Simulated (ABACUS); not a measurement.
# Energy of Ti$_{2}$O along an even scaling of the cell

System: Ti$_{2}$O (P-3m1, 3 atoms in the cell).
Method: Kohn-Sham DFT of a periodic cell, PBE, PseudoDojo NC SR 0.4.1 PBE standard, no spin polarisation (ABACUS 3.10.1).

The 7 runs differ only in the geometry, by an even scaling of the cell at fixed fractional positions. The structure derives from an entry of the Crystallography Open Database.

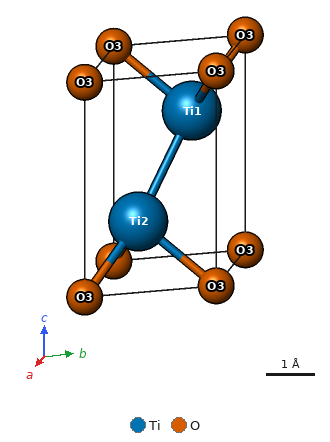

Figure 1. The structure of run 4 (ball-and-stick view of the cell of the calculation, seen slightly off an axis; atoms are numbered from 1 in the order of the input).

## Input of run 4
```
INPUT_PARAMETERS
suffix              Ti2O
calculation         scf
basis_type          lcao
pseudo_dir          ./
orbital_dir         ./
symmetry            1
dft_functional      pbe
ecutwfc             100
pseudo_rcut         10
nspin               1
nbands              19
ks_solver           genelpa
smearing_method     fd
smearing_sigma      0.00367493
scf_thr             1e-07
scf_nmax            100
mixing_type         broyden
mixing_beta         0.7
cal_force           1
cal_stress          1
out_mul             1
out_chg             1
out_pot             2
out_elf             1
```

## File STRU of run 4
```
ATOMIC_SPECIES
Ti 47.8670 Ti.upf
O 15.9990 O.upf

NUMERICAL_ORBITAL
Ti_confined-atom_7au_3s2p2d1f.orb
O_confined-atom_6au_2s2p1d.orb

LATTICE_CONSTANT
1.8897261246

LATTICE_VECTORS
2.9194000000 0.0000000000 0.0000000000
-1.4597000000 2.5282745638 0.0000000000
0.0000000000 0.0000000000 4.7130000000

ATOMIC_POSITIONS
Direct

Ti
0.0
2
0.3333333333 0.6666666667 0.7212600000 1 1 1
0.6666666667 0.3333333333 0.2787400000 1 1 1

O
0.0
1
0.0000000000 0.0000000000 0.0000000000 1 1 1
```

## File KPT of run 4
```
K_POINTS
0
Gamma
10 10 6 0 0 0
```

Command:
```bash
OMP_NUM_THREADS=1 mpirun -np 4 abacus > log
```

Run 6 differs from it as follows:
```diff
-out_chg             1
-out_pot             2
-out_elf             1
-2.9194000000 0.0000000000 0.0000000000
--1.4597000000 2.5282745638 0.0000000000
-0.0000000000 0.0000000000 4.7130000000
+2.9578175635 0.0000000000 0.0000000000
+-1.4789087818 2.5615451498 0.0000000000
+0.0000000000 0.0000000000 4.7750202702
```

## Results, with one run withheld

| run | volume per atom (Å³) | free energy per atom, from the lowest run given (meV) | pressure (GPa) |
| --- | --- | --- | --- |
| 1 | 10.900 | 113.79 | 28.62 |
| 2 | 11.132 | 76.76 | 22.67 |
| 3 | 11.364 | 47.89 | 17.29 |
| 4 | 11.596 | 26.44 | 12.41 |
| 5 | 11.828 | 11.74 | 7.99 |
| 6 | 12.059 | ? | ? |
| 7 | 12.291 | 0.00 | 0.36 |

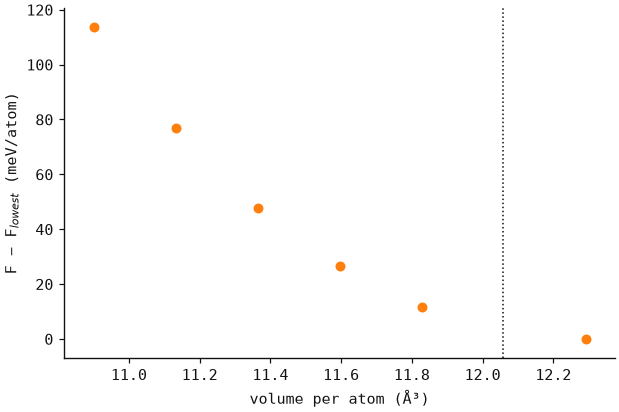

Figure 2. Free energy per atom of the runs given; the dotted line marks run 6.

Fit the runs given and predict run 6.

A cubic polynomial in V^(−2/3) (the Birch–Murnaghan form), fitted to the 6 runs given, misses them by at most 0.01 meV per atom. With x = V^(−2/3) − 0.19624 Å⁻², it reads F = 34.185 + 7849.4 x + 4.5146e+05 x² + 1.399e+05 x³ (meV per atom). At run 6 it gives 3.12 meV per atom, and the run itself gives 3.12. The slope of the fit gives a pressure −dF/dV of 4.01 GPa there, and the run prints 3.99 GPa. The fit has no minimum inside this range.

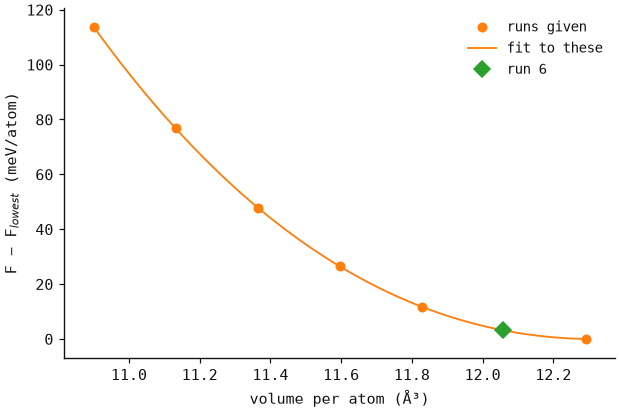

Figure 3. The fit and the withheld run.

## Some lines of the output (run 6)
```
[...]
 E_Fermi        1.1378987695         15.4819070126
 E_Fermi        1.1370262203         15.4700353711
 E_Fermi        1.1355041253         15.4493262060
 E_Fermi        1.1366768574         15.4652820453
 E_Fermi        1.1367666428         15.4665036381
 E_Fermi        1.1368164084         15.4671807341
 E_Fermi        1.1367960022         15.4669030940
 E_Fermi        1.1367958221         15.4669006428
 E_KS(sigma->0) -270.7210369267      -3683.3486706720
 E_Fermi        1.1367955519         15.4668969663
 final etot is -3683.3523298 eV
 EFERMI = 15.466896966 eV
 TOTAL-PRESSURE: 39.890008 KBAR
 !FINAL_ETOT_IS -3683.3523298346840420 eV
```

Notes: Points of doubt noted for this run: home made orbitals.

Wall times with 3 atoms in the input: PBE equation of state (6 runs), 8.2 to 10 s each; PBE single point, 9.6 s. They ran on 4 MPI ranks of AMD EPYC 7B13 (Zen 3). The times give a sense of scale, and aren't a controlled comparison. The hosts were shared with other jobs.
